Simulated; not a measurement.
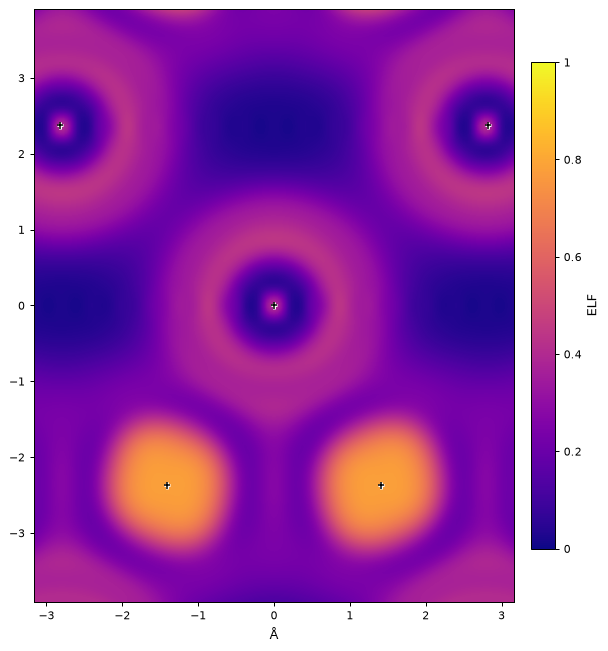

The ELF on a plane through atoms (crosses mark nuclei in the plane).

All numbers below come from an electronic-structure code, DFT PBEsol, scalar-relativistic, plane waves, PAW.

Candidates:
A. FeB$_{4}$, a = 4.52 Å, b = 5.29 Å, c = 3.02 Å, α = 90.00°, β = 90.00°, γ = 90.00°. Space group Pnnm; changed on purpose from its base cell (volume × 1.03, shape and atoms relaxed); computed pressure about −8 GPa in this cell; computed without spin polarisation.
B. BiRh, a = 4.11 Å, b = 4.11 Å, c = 5.64 Å, α = 90.00°, β = 90.00°, γ = 120.00°. Space group P6₃/mmc; computed without spin polarisation.

**Which candidate gave the map?**

Candidate B: BiRh on the (110) plane of the conventional cell, which holds Bi and Rh. Bi–Rh (2.76 Å): the ELF is about 0.35 at the midpoint (no localised pair shows between them). Rh–Rh (2.82 Å): the ELF is about 0.25 at the midpoint; no localised pair shows between them.

Wall time of the runs: PBEsol single point (4 atoms), 85 s; PBEsol fixed-volume relaxation (10 atoms), 6.9 min. They ran on 2 threads of Intel Xeon at 2.5 GHz (Skylake/Cascade Lake). Each time covers all that its run computed. The hosts were shared, and the program was a development build.
